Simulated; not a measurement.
## Single-point calculation of HfO2

HfO2 (P4₂/mnm, 6 atoms in the cell), computed with DFT, PBE, plane waves, PAW, no spin polarisation.

The structure comes from a database or a generator, so it may or may not be a known phase.

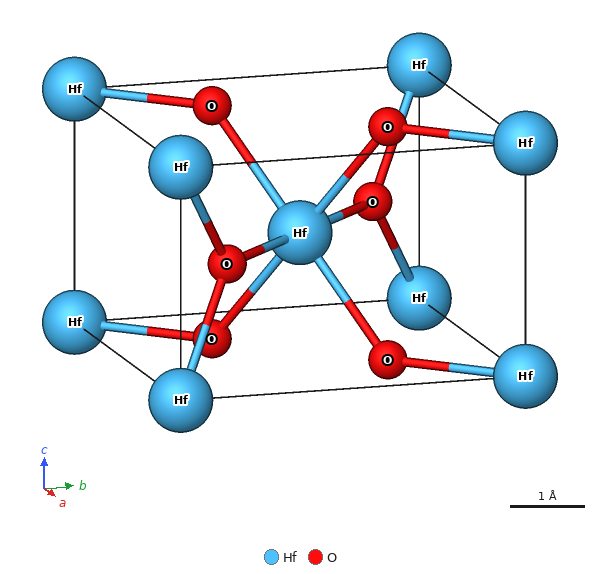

*The structure as given in the input (ball-and-stick view of the cell of the calculation, seen slightly off an axis). An atom can appear more than once, as a periodic image.*

Near neighbours in the periodic cell (some may lie outside the picture): Hf has 6 O at 2.10 to 2.11 Å; O has 3 Hf at 2.10 to 2.11 Å.

### Summary

```tsv
quantity	value
outcome	converged
space group (tolerance 0.01 Å)	P4₂/mnm (136)
electrons treated	76
free energy	−33723.2064 eV
Fermi energy	13.988 eV
gap on the k-point mesh	3.90 eV
pressure	0.01 GPa
largest force (length of the vector)	0.001 eV/Å
hardware	1 thread of Intel Xeon @ 2.50GHz (Skylake/Cascade Lake), 189 GiB of memory available, shared host
wall time	33 s (CPU time 16 s; the host was busy)
peak memory	0.44 GiB
```

### Remarks

Settings noted for this run: scf.convergence.dr2_threshold set to 1e-06. The program warns: the SCF threshold is loose for the printed forces; the SCF threshold is looser than advised for the printed stress. Spin–orbit coupling is left out, which matters for Hf.

### Input
```yaml
crystal:
  lattice:
    - [4.8803626997, 0.0, 0.0]
    - [0.0, 4.8803626997, 0.0]
    - [0.0, 0.0, 3.2376885664]
  atoms:
    - { symbol: Hf, position: [0.0, 0.0, 0.0] }
    - { symbol: Hf, position: [0.5, 0.5, 0.5] }
    - { symbol: O, position: [0.1948152178, 0.8051847822, 0.5] }
    - { symbol: O, position: [0.3051847822, 0.3051847822, 0.0] }
    - { symbol: O, position: [0.6948152178, 0.6948152178, 0.0] }
    - { symbol: O, position: [0.8051847822, 0.1948152178, 0.5] }
basis:
  ecutwfc: 420
kpoints:
  mp_grid: { grid: [6, 6, 8] }
hamiltonian:
  xc: pbe
scf:
  occupations: { method: gaussian, width: 0.02 }
  convergence: { dr2_threshold: 1.0e-06 }
output:
  forces: true
  eigenvalues: true
  stress: true
```

Launched with:
```bash
dft run input.yaml --threads 1 --pin off --max-ram 2560MiB --backend cpu --events-out ev --progress --plain --runs-dir out
```

### Log
```
Warning: scf.convergence.dr2_threshold = 1e-6 eV is looser than this run's default, which is 1e-7 eV or tighter. The error in the forces grows as the threshold's square root, so leave the key out unless less accurate forces are enough
Warning: output.stress: scf.convergence.dr2_threshold = 1e-6 eV is looser than the 6e-10 eV advised for a printed stress (1e-10 eV for each atom of the cell: 6). What an SCF threshold leaves in a stress goes as its square root, and in the free energy as the threshold itself, and one threshold admits the most on a small cell: of the crystals measured, under no hybrid functional and no lock of the moments, on runs that ended without the residual-converged pass, on stresses that held no estimate of that error, the worst erred by over 100 MPa in a component at 1e-7 eV an atom and by under 5 at 1e-10. Set scf.convergence.dr2_threshold to 6e-10 eV or tighter. The threshold is an SCF's pass mark: one that does not reach it within its budget of iterations ends unconverged, or closes short of it on a stop that the run arms, and scf.convergence.dr2_threshold's page says what that costs each kind of run
Engine: dft, x86_64-unknown-linux-gnu
Pseudopotentials: kind: paw
Pseudopotential: Hf, paw, valence charge 26, recommended cutoff 420 eV (normal), Hf.paw
Pseudopotential: O, paw, valence charge 6, recommended cutoff 420 eV (normal), O.paw
Functional definition: PBE
  parameter kappa = 0.804
  parameter beta = 0.06672455060314922
  exchange = pbe_x(kappa = kappa, mu = beta*pi^2/3)
  correlation = pbe_c(beta = beta)
Crystal: 6 atoms, lattice volume = 77.115 Å³
Basis set: ecut = 420 eV, 1503 PW (Γ), exchange–correlation on 72×72×48 points (8 copies of the dense FFT grid, shifted against one another)
Bands: 46, of which v1, the nominal top of the filled ones, is band 38 counted from 1 (37 counted from 0)
Symmetry: 16 space group operations
Space group: P42/mnm (ITA 136), of the structure as read, at distance tolerance 4.3e-5 Å
k-points: 50 of 288
Non-local potential: Hf, projectors of the file, l = 0: 3, l = 1: 2, l = 2: 2, l = 3: 3
Non-local potential: O, projectors of the file, l = 0: 2, l = 1: 2, l = 2: 1
PAW form: soft (Blöchl's): semilocal exchange-correlation on the pseudo side does not see the compensation charge
PAW one-centre angular grid: Hf, 590 points (default); XC on 64 Gauss nodes
PAW one-centre angular grid: O, 110 points (default); XC on 64 Gauss nodes
Initial density: superposition of atomic densities (neutral atoms: chi_scale 0, normalization atom), corrected by the library's trained network
Initial wavefunctions: pseudopotential atomic-orbital guess
Functional: x = pbe(κ = 0.804, μ = 0.2195149727645171), c = pbe(β = 0.06672455060314922)
SCF iter   1: F=—  HF=-33723.206000 eV  |F-HF|=—  |Δ(HF+E_count)|=         —  Δρ=2.96e-3  dr2=5.62e-3  ethr=1.77e-3  ⟨swp⟩=5.6  Hψ=7349  notcnv=0
preconditioner: auto → Resta (q_TF=auto, 2.722 Å⁻¹)  ε∞=5.0  [insulator: Δε(μ)=3.931 eV  Ē_g=17.862 eV  σ=0.020 eV  W_gap=1.00  n_scr=30 (ndim 8)  ℏωp=35.9 eV  f_vac=0.094  D(μ)=0.00/eV (n_scr^D=0)  ε∞_Penn≈5.0]
SCF iter   2: F=—  HF=-33723.206271 eV  |F-HF|=—  |Δ(HF+E_count)|=   2.71e-4  Δρ=1.50e-3  dr2=1.25e-3  ethr=7.40e-6  ⟨swp⟩=2.0  Hψ=4513  notcnv=0  defer=86
SCF iter   3: F=—  HF=-33723.206419 eV  |F-HF|=—  |Δ(HF+E_count)|=   1.48e-4  Δρ=6.51e-4  dr2=3.37e-4  ethr=1.65e-6  ⟨swp⟩=2.0  Hψ=2797  notcnv=0  defer=37
automatic band count: iteration 3 solves 45 bands in place of 46: the levels show a gap, and the empty bands left out lie too high to hold charge; the band table lists the bands solved (type scf.n_extra_bands for more)
SCF iter   4: F=—  HF=-33723.206366 eV  |F-HF|=—  |Δ(HF+E_count)|=   5.32e-5  Δρ=1.45e-4  dr2=1.28e-5  ethr=4.44e-7  ⟨swp⟩=2.0  Hψ=3930  notcnv=0  defer=37
SCF iter   5: F=—  HF=-33723.206365 eV  |F-HF|=—  |Δ(HF+E_count)|=   1.28e-7  Δρ=7.74e-5  dr2=3.26e-6  ethr=1.69e-8  ⟨swp⟩=2.0  Hψ=3912  notcnv=0  defer=37
SCF iter   6: F=-33723.206367 eV  HF=-33723.206366 eV  |F-HF|=3.00e-7  |Δ(HF+E_count)|=   8.68e-7  Δρ=3.11e-5  dr2=6.72e-7  ethr=1.32e-9  ⟨swp⟩=8.2  Hψ=10215  notcnv=0
SCF 1 converged in 6 iterations: F = -33723.206367 eV  dr2 = 6.72e-7
  greatest PAW one-centre occupation: 0.999 electrons in one spin orbital (limit 2), on the Hf atom at site 0 (counted from 0), in its partial waves of l = 0
SCF converged after 6 iterations
Free energy (F): -33723.206367 eV
Harris-Foulkes:  -33723.206366 eV  (|F-HF|=3.00e-7)
Internal energy: -33723.206367 eV  (E = F + TS)
E sigma→0 (E₀):  -33723.206367 eV
Fermi energy:    13.988412 eV
--- Per-component energies (eV) ---
  E_band       = -157.634507
  E_kinetic    = 1539.203618
  E_local      = -13152.271998  (includes V_loc(G=0)·N_el)
  E_nonlocal   = -2293.900557
  E_hartree    = 5974.826830
  E_xc         = -893.857407
  E_vxc        = -907.084626  (∫ρ·V_xc dr)
  E_paw        = -14486.863635  (= ΣΔE_a)
  E_vpaw       = 2706.775049  (= ΣTr[D̂ρ^β])
  E_aug_tail   = 0.009949  (compensation charges beyond the density's cutoff)
  E_ewald      = -10410.353166
  E_smearing   = -0.000000  (= −TS)
  E_closure    = -0.000000  (closes the sum)
  Σ components = -33723.206367   (vs F -33723.206367, Δ=0.00e0)
--- Forces (eV/Å), atoms counted from 1 ---
  atom   1  Hf     0.00000000    -0.00000000     0.00000000
  atom   2  Hf     0.00000000    -0.00000000     0.00000000
  atom   3  O     -0.00083494     0.00083494     0.00000000
  atom   4  O      0.00083494     0.00083494     0.00000000
  atom   5  O     -0.00083494    -0.00083494     0.00000000
  atom   6  O      0.00083494    -0.00083494     0.00000000
  max |Σ_I F_I| component: 3.90e-18 eV/Å
--- Stress (GPa, compression-positive) ---
        0.019361       0.000000       0.000000
        0.000000       0.019361       0.000000
        0.000000       0.000000      -0.008257
  P = ⅓ Tr σ = 0.0102 GPa (0.102 kbar)
--- Band table (eV; the first three rows and the last of 50) ---
  k-point 0: bands = ["-48.4703", "-48.4622", "-17.3928", "-17.3928", "-17.1335", "-17.1335", "-17.0187", "-16.9662", "-5.4938", "-4.7414", "-3.7447", "-3.7447", "1.6459", "1.6459", "1.6536", "1.6798", "1.6798", "1.6835", "1.6845", "1.6845", "1.7076", "1.7136", "1.7308", "1.7342", "1.8151", "1.8151", "6.6516", "7.1732", "7.8976", "8.6133", "8.6133", "10.2528", "10.2528", "10.4815", "11.3805", "11.6289", "11.6289", "12.0374", "15.9394", "16.1301", "17.1730", "17.5309", "17.5309", "18.0740", "19.7026"]
  k-point 1: bands = ["-48.4674", "-48.4598", "-17.3694", "-17.3694", "-17.1317", "-17.1317", "-17.1030", "-17.0564", "-5.3237", "-4.6210", "-3.8399", "-3.8399", "1.6500", "1.6500", "1.6589", "1.6824", "1.6824", "1.6843", "1.6848", "1.6848", "1.7052", "1.7102", "1.7256", "1.7290", "1.8022", "1.8022", "6.8993", "7.3588", "8.0549", "8.5897", "8.5897", "10.0489", "10.4384", "10.4384", "10.8445", "11.4361", "11.4361", "11.9435", "16.2492", "16.5918", "17.0635", "17.4815", "17.4815", "18.4526", "19.4935"]
  k-point 2: bands = ["-48.4600", "-48.4543", "-17.3090", "-17.3090", "-17.2993", "-17.2667", "-17.1306", "-17.1306", "-4.9027", "-4.3498", "-4.0663", "-4.0663", "1.6608", "1.6608", "1.6765", "1.6813", "1.6844", "1.6844", "1.6894", "1.6894", "1.6994", "1.7022", "1.7066", "1.7332", "1.7725", "1.7725", "7.5467", "7.8030", "8.5113", "8.6382", "8.6382", "9.1715", "9.8346", "10.7481", "10.7481", "10.9606", "10.9606", "11.6000", "16.8624", "16.9160", "17.4266", "17.5587", "17.5587", "18.9378", "19.4608"]
  k-point 49: bands = ["-48.4479", "-48.4479", "-17.5536", "-17.5536", "-17.1840", "-17.1840", "-17.1733", "-17.1733", "-4.4314", "-4.4314", "-4.0726", "-4.0726", "1.6774", "1.6774", "1.6834", "1.6834", "1.6861", "1.6861", "1.6931", "1.6931", "1.6942", "1.6942", "1.7293", "1.7293", "1.7400", "1.7400", "8.0268", "8.0268", "8.1847", "8.1847", "9.0315", "9.0315", "10.0360", "10.0360", "11.0241", "11.0241", "11.5558", "11.5558", "17.0814", "17.0814", "17.7574", "17.7574", "18.3545", "18.3545", "21.1686"]
```
